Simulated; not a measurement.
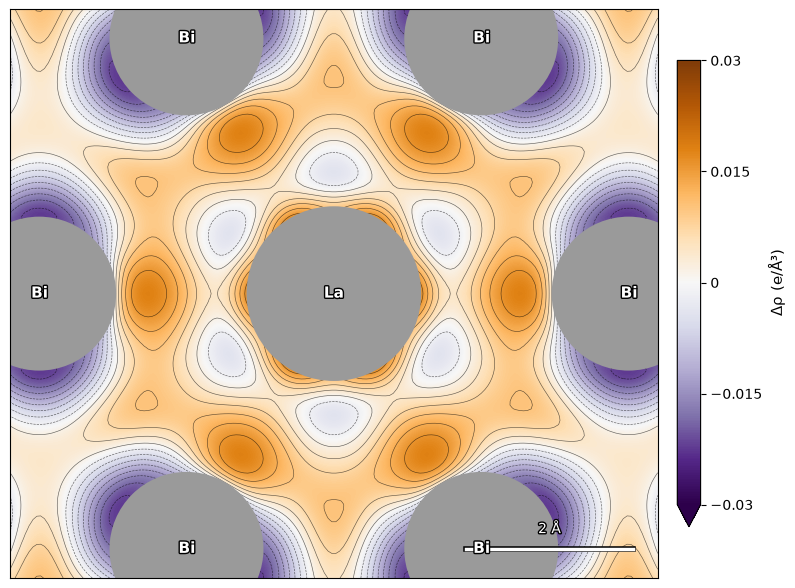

Figure. LaBi₃. Density of the crystal less the sum of free-atom densities: a map on the (111) plane of the conventional cell, with grey discs over the atomic cores. Cores are masked to 1.0 Å (La) and 0.9 Å (Bi).

Space group Pm-3m. The cell comes from a database of computed structures, not from a measurement.

Computed with an electronic-structure code, DFT PBE, scalar-relativistic, plane waves, PAW.

The plotted fields are those of the smooth pseudo-waves, so they aren't physical inside the PAW spheres.

Question: Read the map: where is density gained and where lost?

Answer: Bi–Bi (3.54 Å): Δρ is +0.008 e/Å³ at the midpoint.
- Bi–La (3.54 Å): Δρ is +0.010 e/Å³ at the midpoint.
- Over the whole cell, outside the masked cores, the largest gain, 0.018 e/Å³, lies 1.3 Å from a bismuth nucleus, and the largest loss, 0.03 e/Å³, lies 1.1 Å from a bismuth nucleus.
- The rearranged charge, half the integral of |Δρ|, is about 0.12 e an atom.
- Bader charges: La +1.33 and Bi −0.45 e. Among metals such charges hang on how the charge between the atoms is shared out.

The run behind this (4 atoms in its input) took 37 s on one thread of Arm Neoverse N1, with a peak memory of 0.42 GiB. Command: `dft run input.yaml --threads 1 --pin off --max-ram 2560MiB --backend cpu --events-out ev --progress --plain --runs-dir out`. The host was shared, so the time is rough. The program was a development build.
